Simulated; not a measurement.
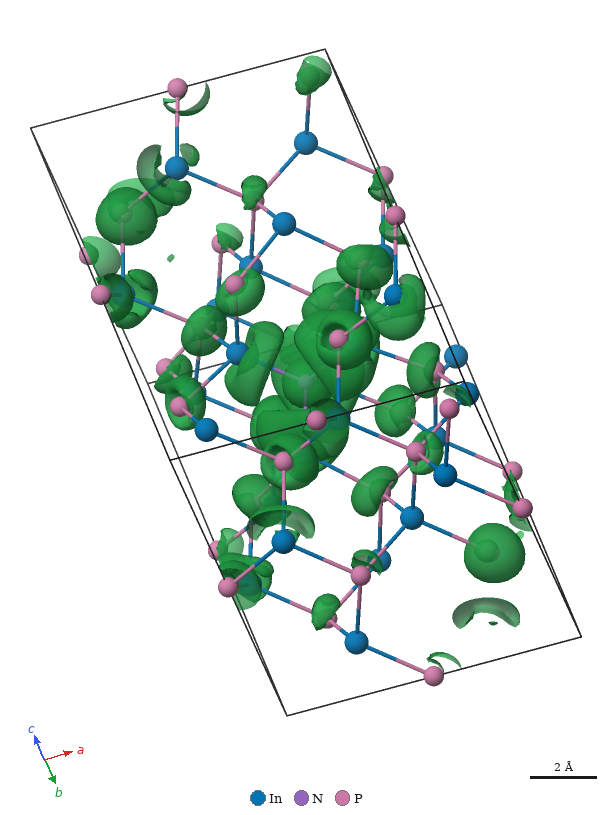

N on a phosphorus site in InP (48-site supercell, relaxed). Density of the Kohn–Sham states between +0.12 and +0.18 eV from the Fermi level (set midway between the highest filled and lowest empty level), scaled to one electron: green surface at 0.003 1/Å³, in the supercell (defect at the centre) seen at an oblique angle.

Host space group P6_3mc; k mesh 1×1×1 (Γ alone, too coarse to place levels well against the band edges), Gaussian smearing of 0.05 eV; spin-polarised. The host cell comes from a database of computed structures, not from a measurement. The defect started at one place with small seeded moments; other sites and spin states weren't tried.

Theory: DFT PBE, scalar-relativistic, plane waves, PAW.

Core electrons are frozen (PAW), so the fields are smoothed inside the atomic spheres.

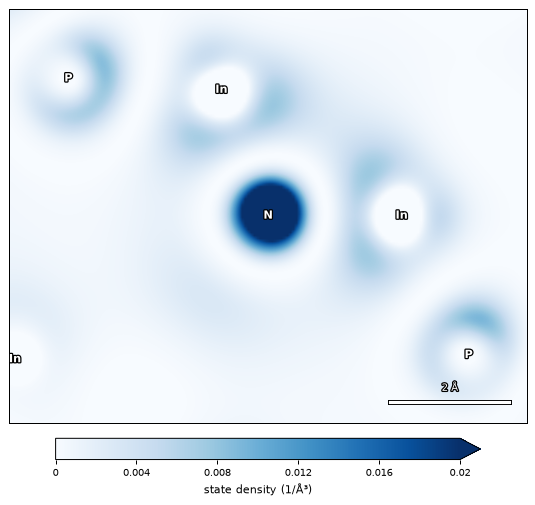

Also shown: a map on a plane through the defect site (centre) and two of its neighbours; periodic copies of the defect may show near the edges.

**Is this a localised defect state, and where does it sit?**

The summed density of these states is spread like a band state of the host: about 15 % of it stands above the even share that like atoms far from the site hold, and about 20 % lies on the five atoms within 2.3 Å of the site, out of 48.
- Shares are sums over atomic cells sized by the Bader volumes.
- Projected on a minimal set of atomic orbitals, a measure other than the cells, its character is In 5s (50 %) and P 3s (30 %).
- The window holds 2 spin-orbitals, empty.
- The perfect supercell's gap on this k mesh is 0.6 eV (semilocal functionals narrow gaps, and a coarse mesh can miss the band edges).

Run times: 19 s (state densities), 5.7 s (perfect supercell) and 74 s (neutral defect), on 8 threads of Arm Neoverse V2 (shared host).
